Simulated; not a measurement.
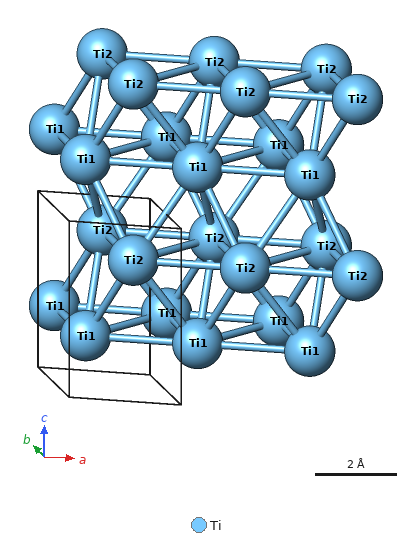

Fig. 1: The input geometry of run 1 (ball-and-stick view of the cell of the calculation, repeated 3 × 2 × 2, seen slightly off an axis; atoms are numbered from 1 in the order of the input). Near neighbours in the crystal (not all of them lie inside the picture): Ti has 12 Ti at 2.81 to 2.86 Å.

**What a change does: single-point calculation on Ti**

System: Ti (P6₃/mmc, 2 atoms in the cell).
Method of run 1: DFT PBE, scalar-relativistic, plane waves, PAW, PAW set soft_1, no spin polarisation.

The structure derives from an entry of the Crystallography Open Database. Text and figures count atoms from 1; the logs count them from 0 in places.

**The input, run 1**
```yaml
crystal:
  lattice:
    - [2.8648004617, 0.0, 0.0]
    - [-1.4324002308, 2.4809899766, 0.0]
    - [0.0, 0.0, 4.5342933688]
  atoms:
    - { symbol: Ti, position: [0.3333333333, 0.6666666667, 0.25] }
    - { symbol: Ti, position: [0.6666666667, 0.3333333333, 0.75] }
basis:
  ecutwfc: 520.0
kpoints:
  mp_grid: { grid: [18, 18, 10] }
hamiltonian:
  xc: pbe
  pseudopotentials: { kind: paw, paw: { folder: soft_1 } }
scf:
  occupations: { method: gaussian, width: 0.15 }
output:
  forces: true
  stress: true
  eigenvalues: true
```

Launched with:
```bash
dft run input.yaml --threads 1 --pin off --max-ram 2048MiB --backend cpu --events-out ev --progress --plain --runs-dir out
```

Hardware: 1 thread of Arm Neoverse N1, 98 GiB of memory available, shared host.

**Output, shortened to warnings, some set-up lines, iterations and results (run 1)**
```
Basis set: ecut = 520 eV, 857 PW (Γ), exchange–correlation on 48×48×72 points (8 copies of the dense FFT grid, shifted against one another)
Symmetry: 24 space group operations
k-points: 222 of 3240
Initial density: superposition of atomic densities (chi_scale 0.1, normalization cell)
[...]
SCF iter   1: F=—  HF=-4999.642747 eV  |F-HF|=—  |Δ(HF+E_count)|=         —  Δρ=5.89e-2  dr2=1.13e0  ethr=3.10e-3  ⟨swp⟩=3.2  Hψ=13523  notcnv=0
SCF iter   2: F=—  HF=-4999.368823 eV  |F-HF|=—  |Δ(HF+E_count)|=   2.74e-1  Δρ=3.03e-2  dr2=3.12e-1  ethr=3.10e-3  ⟨swp⟩=2.4  Hψ=6784  notcnv=0  defer=3
SCF iter   3: F=—  HF=-4999.277517 eV  |F-HF|=—  |Δ(HF+E_count)|=   9.13e-2  Δρ=1.88e-3  dr2=6.96e-4  ethr=1.30e-3  ⟨swp⟩=2.6  Hψ=6129  notcnv=0  defer=3
SCF iter   4: F=—  HF=-4999.278109 eV  |F-HF|=—  |Δ(HF+E_count)|=   5.92e-4  Δρ=2.50e-4  dr2=1.27e-5  ethr=2.90e-6  ⟨swp⟩=2.0  Hψ=5122  notcnv=0  defer=3
SCF iter   5: F=—  HF=-4999.278126 eV  |F-HF|=—  |Δ(HF+E_count)|=   1.74e-5  Δρ=2.72e-5  dr2=1.42e-7  ethr=5.31e-8  ⟨swp⟩=2.0  Hψ=4369  notcnv=0  defer=3
SCF iter   6: F=-4999.278126 eV  HF=-4999.278126 eV  |F-HF|=5.50e-10  |Δ(HF+E_count)|=   5.55e-8  Δρ=2.90e-6  dr2=1.75e-9  ethr=4.17e-10  ⟨swp⟩=4.5  Hψ=12249  notcnv=0
SCF 1 converged in 6 iterations: F = -4999.278126 eV  dr2 = 1.75e-9
SCF converged after 6 iterations
Free energy (F): -4999.278126 eV
Harris-Foulkes:  -4999.278126 eV  (|F-HF|=5.50e-10)
Internal energy: -4999.256501 eV  (E = F + TS)
E sigma→0 (E₀):  -4999.267314 eV
Entropy (-TS):   -0.021625 eV (-10.813 meV/atom)
Fermi energy:    14.505753 eV
--- Per-component energies (eV) ---
  E_band       = -286.249481
  E_kinetic    = 566.504108
  E_local      = -1663.371452  (includes V_loc(G=0)·N_el)
  E_nonlocal   = 121.633312
  E_hartree    = 665.547524
  E_xc         = -233.691976
  E_vxc        = -292.771655  (∫ρ·V_xc dr)
  E_paw        = -2085.194520  (= ΣΔE_a)
  E_vpaw       = -349.340014  (= ΣTr[D̂ρ^β])
  E_aug_tail   = -0.000057  (compensation charges beyond the density's cutoff)
  E_ewald      = -2370.683439
  E_smearing   = -0.021625  (= −TS)
  E_closure    = -0.000000  (closes the sum)
  Σ components = -4999.278126   (vs F -4999.278126, Δ=0.00e0)
--- Forces (eV/Å), atoms counted from 1 ---
  atom   1  Ti    -0.00000000    -0.00000000     0.00000000
  atom   2  Ti     0.00000000     0.00000000     0.00000000
  max |Σ_I F_I| component: 0.00e0 eV/Å
--- Stress (GPa, compression-positive) ---
        9.703207       0.000000       0.000000
       -0.000000       9.703207       0.000000
        0.000000       0.000000       9.923637
  P = ⅓ Tr σ = 9.7767 GPa (97.767 kbar)
```

The input of run 2 differs as follows (lines with − go, lines with + come):
```diff
-    - { symbol: Ti, position: [0.3333333333, 0.6666666667, 0.25] }
-    - { symbol: Ti, position: [0.6666666667, 0.3333333333, 0.75] }
+    - { symbol: Ti, position: [0.2950453264, 0.6666666667, 0.25] }
+    - { symbol: Ti, position: [0.7049546736, 0.3333333333, 0.75] }
-  ecutwfc: 520.0
+  ecutwfc: "450 eV"
```

What does this change do to the results?

With the same functional and potentials, run 2 lies 16.9 meV per atom higher (other lines of the input change too). The pressure goes from 9.78 to 9.43 GPa. The largest force goes from 0.000 to 0.270 eV/Å. The number of SCF iterations is the same. The irreducible k-points go from 222 to 984. The plane waves at Γ go from 857 to 687. On the same kind of shared host run 2 took about 3.8 times as long.

**Output, shortened to warnings, some set-up lines, iterations and results (run 2)**
```
Basis set: ecut = 450 eV, 687 PW (Γ), exchange–correlation on 40×40×64 points (8 copies of the dense FFT grid, shifted against one another)
Symmetry: 4 space group operations
k-points: 984 of 3240
Initial density: superposition of atomic densities (chi_scale 0.1, normalization cell)
[...]
SCF iter   1: F=—  HF=-4999.595453 eV  |F-HF|=—  |Δ(HF+E_count)|=         —  Δρ=5.76e-2  dr2=1.08e0  ethr=3.10e-3  ⟨swp⟩=3.2  Hψ=60655  notcnv=0
SCF iter   2: F=—  HF=-4999.331979 eV  |F-HF|=—  |Δ(HF+E_count)|=   2.63e-1  Δρ=2.95e-2  dr2=3.00e-1  ethr=3.10e-3  ⟨swp⟩=2.4  Hψ=29541  notcnv=0  defer=5
SCF iter   3: F=—  HF=-4999.243763 eV  |F-HF|=—  |Δ(HF+E_count)|=   8.82e-2  Δρ=1.83e-3  dr2=6.53e-4  ethr=1.25e-3  ⟨swp⟩=2.5  Hψ=26925  notcnv=0  defer=5
SCF iter   4: F=—  HF=-4999.244279 eV  |F-HF|=—  |Δ(HF+E_count)|=   5.15e-4  Δρ=2.46e-4  dr2=1.26e-5  ethr=2.72e-6  ⟨swp⟩=2.0  Hψ=22965  notcnv=0  defer=5
SCF iter   5: F=—  HF=-4999.244303 eV  |F-HF|=—  |Δ(HF+E_count)|=   2.41e-5  Δρ=7.81e-5  dr2=1.21e-6  ethr=5.23e-8  ⟨swp⟩=2.4  Hψ=25976  notcnv=0  defer=5
SCF iter   6: F=-4999.244302 eV  HF=-4999.244302 eV  |F-HF|=3.09e-8  |Δ(HF+E_count)|=   5.49e-7  Δρ=1.36e-5  dr2=3.43e-8  ethr=4.17e-10  ⟨swp⟩=2.5  Hψ=60161  notcnv=0
SCF 1 converged in 6 iterations: F = -4999.244302 eV  dr2 = 3.43e-8
SCF converged after 6 iterations
Free energy (F): -4999.244302 eV
Harris-Foulkes:  -4999.244302 eV  (|F-HF|=3.09e-8)
Internal energy: -4999.217878 eV  (E = F + TS)
E sigma→0 (E₀):  -4999.231090 eV
Entropy (-TS):   -0.026424 eV (-13.212 meV/atom)
Fermi energy:    14.457712 eV
--- Per-component energies (eV) ---
  E_band       = -286.131996
  E_kinetic    = 566.674694
  E_local      = -1665.691337  (includes V_loc(G=0)·N_el)
  E_nonlocal   = 121.754577
  E_hartree    = 666.649319
  E_xc         = -233.677944
  E_vxc        = -292.756441  (∫ρ·V_xc dr)
  E_paw        = -2085.252790  (= ΣΔE_a)
  E_vpaw       = -349.411862  (= ΣTr[D̂ρ^β])
  E_aug_tail   = -0.000113  (compensation charges beyond the density's cutoff)
  E_ewald      = -2369.674284
  E_smearing   = -0.026424  (= −TS)
  E_closure    = 0.000000  (closes the sum)
  Σ components = -4999.244302   (vs F -4999.244302, Δ=0.00e0)
--- Forces (eV/Å), atoms counted from 1 ---
  atom   1  Ti     0.26963554     0.00918116     0.00000000
  atom   2  Ti    -0.26963554    -0.00918116     0.00000000
  max |Σ_I F_I| component: 0.00e0 eV/Å
--- Stress (GPa, compression-positive) ---
        9.422734       2.957951       0.000000
        2.957952       8.762349       0.000000
        0.000000       0.000000      10.092440
  P = ⅓ Tr σ = 9.4258 GPa (94.258 kbar)
```

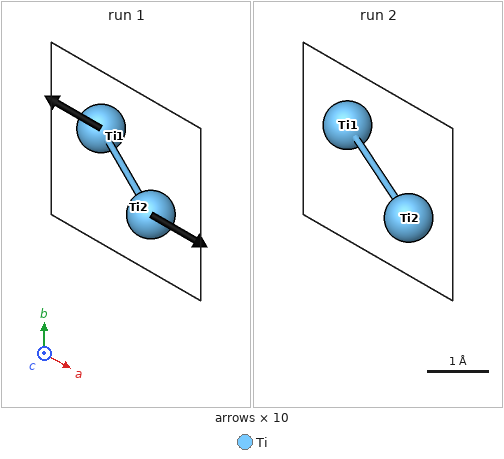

Fig. 2: The two input geometries at one scale (ball-and-stick view of the cell of the calculation, along the c axis). The black arrows on the first give the shifts of the atoms relative to the cell, with their mean removed, magnified 10 times. The largest moves, 0.11 Å, are those of Ti1 and Ti2. (The mean shift of all atoms is removed.) The cell stays as it was. Among the contacts that change: Ti1–Ti2 2.806 → 2.924 Å.

**The two runs side by side**

| quantity | run 1 | run 2 |
| --- | --- | --- |
| outcome | converged | converged |
| free energy per atom (eV) | −2499.6391 | −2499.6222 |
| energy per atom, smearing taken to zero (eV) | −2499.6337 | −2499.6155 |
| gap on the mesh (eV) | 0.00 | 0.00 |
| pressure (GPa) | 9.78 | 9.43 |
| largest force (eV/Å) | 0.000 | 0.270 |
| SCF iterations | 6 | 6 |
| irreducible k-points | 222 | 984 |
| plane waves at Γ | 857 | 687 |
| wall time (shared host) | 12 s | 45 s |

For run 1: The cell is under a pressure of 9.8 GPa at this level, so it is not at its equilibrium volume. For run 2: The cell is under a pressure of 9.4 GPa at this level, so it is not at its equilibrium volume.
